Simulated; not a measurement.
# Single-point calculation of PtTe$_{2}$ (part 2 of 2)

PtTe$_{2}$ (P-3m1, 3 atoms in the cell); DFT, HSE06, plane waves, PAW, no spin polarisation; cutoff 420 eV, 6×6×4 k-mesh, Fermi–Dirac smearing of 0.02 eV. The structure derives from an entry of the Crystallography Open Database. The geometry comes from this level: r2scan-rvv10.

Geometry of the input (Å; fractional positions):
```
4.0382  0.0000  0.0000
-2.0191  3.4972  0.0000
0.0000  0.0000  5.3109
Te 0.3333  0.6667  0.2568
Te 0.6667  0.3333  0.7432
Pt 0.0000  0.0000  0.0000
```

```
hybrid outer 3: dexx = +1.640e-9 eV, tail = 1.88e-10 eV, Δε = 1.48e-4 eV (about 1.22e-5 eV left of the loop's levels), ΔF = 4.58e-5 eV/Å (tail 8.56e-5)
hybrid SCF converged: 3 outer / 17 inner (+8 warm-up), last move |dexx| = 1.64e-9 eV, tail = 1.88e-10 eV
Stability not checked: this state was not tested for a lower state beside it, because the functional holds exact exchange (a hybrid, or Hartree-Fock), whose exchange loop this test does not read (fock_operator; see scf.lower_state_search)
Free energy (F): -26495.286207 eV
Frozen-core exchange: fock
Harris-Foulkes:  -26495.286207 eV  (|F-HF|=3.64e-11)
Internal energy: -26495.285276 eV  (E = F + TS)
E sigma→0 (E₀):  -26495.285741 eV
Entropy (-TS):   -0.000931 eV (-0.310 meV/atom)
Fermi energy:    13.289141 eV
--- Per-component energies (eV) ---
  E_band       = -826.509137
  E_kinetic    = 999.667881
  E_local      = -4578.053130  (includes V_loc(G=0)·N_el)
  E_nonlocal   = -423.022231
  E_hartree    = 2424.410581
  E_xc         = -409.592862
  E_vxc        = -408.276811  (∫ρ·V_xc dr)
  E_exx        = -154.350866  (= α·E_x^exact, valence–valence)
  E_paw        = -18737.673312  (= ΣΔE_a)
  E_vpaw       = -956.944074  (= ΣTr[D̂ρ^β])
  E_aug_tail   = -0.000139  (compensation charges beyond the density's cutoff)
  E_ewald      = -5614.281985
  E_core_change = -2.389212  (= ΣΔE_core)
  E_smearing   = -0.000931  (= −TS)
  E_closure    = 0.000000  (closes the sum)
  Σ components = -26495.286207   (vs F -26495.286207, Δ=0.00e0)
--- Forces (eV/Å), atoms counted from 1 ---
  atom   1  Te    -0.00000000     0.00000000    -0.21918203
  atom   2  Te     0.00000000    -0.00000000     0.21918203
  atom   3  Pt     0.00000000     0.00000000     0.00000000
  max |Σ_I F_I| component: 2.89e-19 eV/Å
--- Stress (GPa, compression-positive) ---
       -0.620923      -0.000000      -0.000000
        0.000000      -0.620923       0.000000
       -0.000000       0.000000      -0.674294
  P = ⅓ Tr σ = -0.6387 GPa (-6.387 kbar)
--- Band table (eV; the first three rows and the last of 24) ---
  k-point 0: bands = ["-90.5003", "-43.4522", "-43.4522", "-43.3655", "-27.0577", "-27.0577", "-27.0412", "-27.0406", "-27.0406", "-27.0390", "-27.0390", "-27.0377", "-27.0310", "-27.0310", "-2.2116", "1.4288", "5.5872", "6.6742", "6.6742", "8.4903", "8.4903", "9.7338", "12.5698", "12.5698", "14.4502", "14.4502", "14.8189", "16.4076", "18.1437"]
  k-point 1: bands = ["-90.5003", "-43.4523", "-43.4523", "-43.3656", "-27.0556", "-27.0556", "-27.0417", "-27.0417", "-27.0410", "-27.0405", "-27.0405", "-27.0379", "-27.0306", "-27.0306", "-1.9118", "0.5527", "6.6538", "6.7180", "6.7180", "8.4708", "8.4708", "9.9223", "12.1901", "12.1901", "13.3444", "15.0780", "15.0780", "16.9239", "19.0659"]
  k-point 2: bands = ["-90.5003", "-43.4523", "-43.4523", "-43.3657", "-27.0525", "-27.0525", "-27.0442", "-27.0442", "-27.0415", "-27.0415", "-27.0407", "-27.0381", "-27.0302", "-27.0302", "-1.3342", "-0.4438", "6.7634", "6.7634", "7.6620", "8.4525", "8.4525", "10.6677", "11.5131", "11.9021", "11.9021", "15.7291", "15.7291", "17.8124", "18.8462"]
  k-point 23: bands = ["-90.5004", "-43.4516", "-43.4516", "-43.3643", "-27.0505", "-27.0505", "-27.0495", "-27.0455", "-27.0376", "-27.0376", "-27.0369", "-27.0337", "-27.0313", "-27.0313", "0.3155", "0.3155", "6.3780", "6.3780", "6.6256", "8.5178", "8.5178", "8.6636", "8.6835", "9.7480", "9.7480", "15.9674", "15.9674", "19.7896", "20.4062"]
```

**File rho_z.tsv**
```
# z_ang	rho[e/angstrom^3]
# format = dft-planar-average/11
# lattice	4.038173514	0.000000000	0.000000000
# lattice	-2.019086757	3.497160848	0.000000000
# lattice	0.000000000	0.000000000	5.310940588
# sites	3
# site	52	0.000000000	2.331440565	1.364099702
# site	52	2.019086757	1.165720283	3.946840886
# site	78	0.000000000	0.000000000	0.000000000
0.000000	1.210989e0
0.147526	1.153616e0
0.295052	1.005766e0
0.442578	8.177641e-1
0.590105	6.481432e-1
0.737631	5.728905e-1
0.885157	6.430032e-1
1.032683	8.222107e-1
1.180209	1.009324e0
1.327735	1.101389e0
1.475261	1.041423e0
1.622787	8.469977e-1
1.770314	5.963646e-1
1.917840	3.790856e-1
2.065366	2.443840e-1
2.212892	1.797300e-1
2.360418	1.461075e-1
2.507944	1.261681e-1
2.655470	1.196834e-1
2.802996	1.261681e-1
2.950523	1.461075e-1
3.098049	1.797300e-1
3.245575	2.443840e-1
3.393101	3.790856e-1
3.540627	5.963646e-1
3.688153	8.469977e-1
3.835679	1.041423e0
3.983205	1.101389e0
4.130732	1.009324e0
4.278258	8.222107e-1
4.425784	6.430032e-1
4.573310	5.728905e-1
4.720836	6.481432e-1
4.868362	8.177641e-1
5.015888	1.005766e0
5.163414	1.153616e0
```

**File v_z.tsv**
```
# z_ang	v_es[eV]	v_tot[eV]
# format = dft-planar-average/11
# xc	hse06
# density_cutoff_ev	1680
# datasets	Te=:simpson_from_first_knot:soft:fock:shift=0	Pt=:simpson_from_first_knot:soft:fock:shift=0
# lattice	4.038173514	0.000000000	0.000000000
# lattice	-2.019086757	3.497160848	0.000000000
# lattice	0.000000000	0.000000000	5.310940588
# sites	3
# site	52	0.000000000	2.331440565	1.364099702
# site	52	2.019086757	1.165720283	3.946840886
# site	78	0.000000000	0.000000000	0.000000000
0.000000	1.847131e0	-8.687756e0
0.147526	2.100982e0	-8.380052e0
0.295052	2.720579e0	-7.608901e0
0.442578	3.487756e0	-6.622239e0
0.590105	4.642344e0	-5.227756e0
0.737631	6.435635e0	-3.247548e0
0.885157	8.621566e0	-9.396882e-1
1.032683	1.073895e1	1.283846e0
1.180209	1.247999e1	3.143264e0
1.327735	1.348143e1	4.307766e0
1.475261	1.346492e1	4.520825e0
1.622787	1.264689e1	4.011813e0
1.770314	1.163402e1	3.384250e0
1.917840	1.107029e1	3.262971e0
2.065366	1.132853e1	3.957316e0
2.212892	1.237555e1	5.363666e0
2.360418	1.369820e1	6.948785e0
2.507944	1.458842e1	7.995183e0
2.655470	1.484069e1	8.298684e0
2.802996	1.458842e1	7.995183e0
2.950523	1.369820e1	6.948785e0
3.098049	1.237555e1	5.363666e0
3.245575	1.132853e1	3.957316e0
3.393101	1.107029e1	3.262971e0
3.540627	1.163402e1	3.384250e0
3.688153	1.264689e1	4.011813e0
3.835679	1.346492e1	4.520825e0
3.983205	1.348143e1	4.307766e0
4.130732	1.247999e1	3.143264e0
4.278258	1.073895e1	1.283846e0
4.425784	8.621566e0	-9.396882e-1
4.573310	6.435635e0	-3.247548e0
4.720836	4.642344e0	-5.227756e0
4.868362	3.487756e0	-6.622239e0
5.015888	2.720579e0	-7.608901e0
5.163414	2.100982e0	-8.380052e0
```

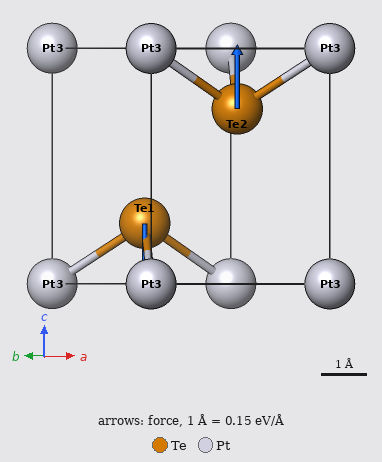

Fig. 1: Forces on the atoms as blue arrows (ball-and-stick view of the cell of the calculation, seen at an oblique angle; atoms are numbered from 1 in the order of the input). The largest act on Te1, Te2 (0.22 eV/Å). The geometry is not a stationary point of this energy.

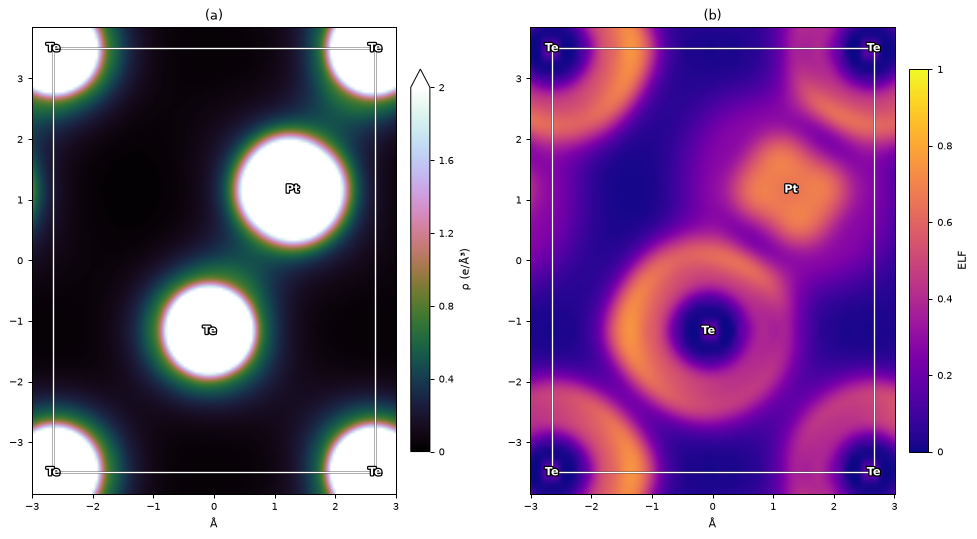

Fig. 2: (a) valence charge density (pseudo); (b) electron localisation function on the (110) plane of the conventional cell. The plane passes through Te and Pt nuclei. Te–Pt (2.70 Å): ρ at the midpoint is about 0.49 e/Å³; the ELF is about 0.55 at the midpoint. Away from the nuclei the density in this plane falls to 0.02 e/Å³ at its lowest. The strong features right at Pt lie inside the PAW spheres (semicore, d or f shells) and say nothing about bonding. The fields are those of the smooth PAW valence density.

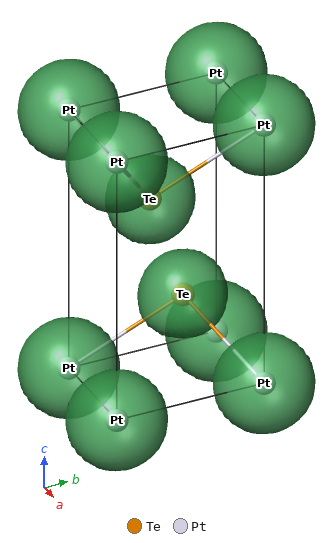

Fig. 3: Isosurface of the valence electron density at 0.8 e/Å³ (green), seen slightly off an axis. Sticks mark near contacts. The outline is the cell set on symmetry axes. At this value the density breaks into separate islands; it holds about 70 % of the electrons treated as valence (semicore included). It is pinched off along the Te–Pt (2.70 Å) contacts. On the grid the lowest density along these lines, outside the cores, is 0.49 e/Å³ (Te–Pt, 2.70 Å).

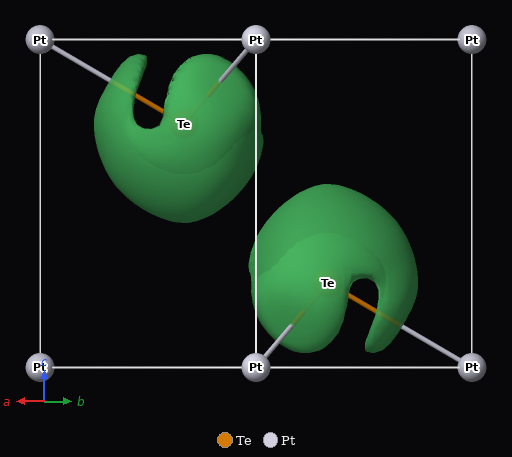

Fig. 4: Isosurface of the ELF at 0.5 (green), seen along [110]. Only the valence region is drawn (cores and ρ < 0.01 e/Å³ removed). Sticks mark near contacts. The outline is the cell set on symmetry axes. Along the contacts the grid gives the following. Te–Pt (2.70 Å): the ELF is about 0.55 at the midpoint.

Timing: the HSE06 single point behind this (3 atoms in its input) took 55 s (wall time) on 2 threads (processor not recorded). Launch command: `dft run input.yaml --threads 2 --pin off --max-ram 4608MiB --backend cpu --events-out ev --progress --plain --runs-dir out`. The program was a development build.
